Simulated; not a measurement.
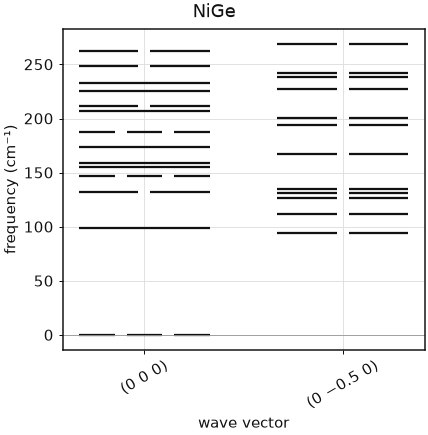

**Figure.** Phonon frequencies at several wave vectors (in fractions of the reciprocal vectors of the given cell) for NiGe, space group Pnma (No. 62). Imaginary frequencies are drawn as negative.

No frequency is imaginary, so the structure is stable to these displacements at the wave vectors computed. The highest mode among the wave vectors computed lies at 269.3 cm⁻¹, at (0 −0.5 0).

Method: harmonic phonon frequencies at the irreducible points of a q mesh with atoms at rest in the given cell, q in fractions of the reciprocal cell vectors, no long-range term at q = 0, imaginary frequencies are negative, the first points where there are many; plane waves with PAW datasets. Level: PBE, no spin polarisation.

```tsv
setting	value
wave cutoff	420 eV
k mesh	8×12×8
occupations	Fermi–Dirac
smearing width	0.15 eV
pressure	0 GPa
phonon method	linear response
q mesh	1×2×1
```

Structure:
```
CELL_PARAMETERS angstrom
5.37824 0.00000 0.00000
0.00000 3.49091 0.00000
0.00000 0.00000 5.86193
ATOMIC_POSITIONS crystal
Ni 0.99430 0.75000 0.19144
Ni 0.00570 0.25000 0.80856
Ni 0.50570 0.25000 0.69144
Ni 0.49430 0.75000 0.30856
Ge 0.80969 0.75000 0.58736
Ge 0.19031 0.25000 0.41264
Ge 0.69031 0.25000 0.08736
Ge 0.30969 0.75000 0.91264
```

Caveats: levels loosely converged; metal sensitive to the k mesh; no spin polarisation, a magnetic state may lie lower.

Cost: the PBE phonon run behind this took 15 min on 4 threads of Intel Xeon Platinum 8259CL (Skylake/Cascade Lake), with a peak memory of 5 GiB. Launch command: `dft run input.yaml --threads 4 --pin off --max-ram 8192MiB --backend cpu --events-out ev --progress --plain --runs-dir out`. The host was shared, and the program was a development build.
